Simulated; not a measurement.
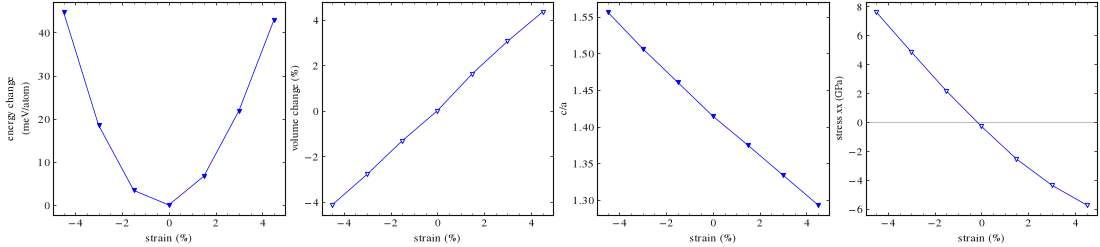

The plot gives the computed energy change, volume change, c/a and stress xx against strain for Sn₂Pt, space group Fm-3m (No. 225).

Cell as given: a = 4.564 Å, b = 4.564 Å, c = 6.455 Å, α = 90.00°, β = 90.00°, γ = 90.00°; 6 atoms.

Method: energy, stress and cell of a relaxed crystal along a series of strains, atoms and what the cell freedom names relaxed within the symmetry; stress is positive in compression; plane waves with PAW datasets, Γ-centred k mesh; energies extrapolated to zero smearing. Level: PBEsol, no spin polarisation.

- wave cutoff: 420 eV
- k mesh: 8×8×6
- occupations: Gaussian
- smearing width: 0.1 eV
- strain kind: biaxial in the ab plane
- cell freedom: length and tilt of c free

The stress yy equals the stress xx.

Tabulate the plotted points.

```csv
strain (%),energy change (meV/atom),volume change (%),c/a,stress xx (GPa)
-4.5,44.75,-4.14,1.5564,7.62
-3.0,18.48,-2.79,1.5063,4.86
-1.5,3.39,-1.32,1.4603,2.16
0.0,0.00,0.00,1.4142,-0.29
1.5,6.68,1.63,1.3745,-2.55
3.0,21.85,3.05,1.3337,-4.35
4.5,42.94,4.34,1.2930,-5.73
```

Limits of the calculation: given cell holds a small stress on this mesh.

Wall-clock times with 6 atoms in the input: PBEsol single point, 36 s; PBEsol cell relaxation (6 runs), 2.1 to 3 min each. They ran on one thread of Arm Neoverse V1. Launch command: `dft run input.yaml --threads 1 --pin off --max-ram 2560MiB --backend cpu --events-out ev --progress --plain --runs-dir out`. This isn't a like-for-like benchmark. The hosts were shared, and the program was a development build.
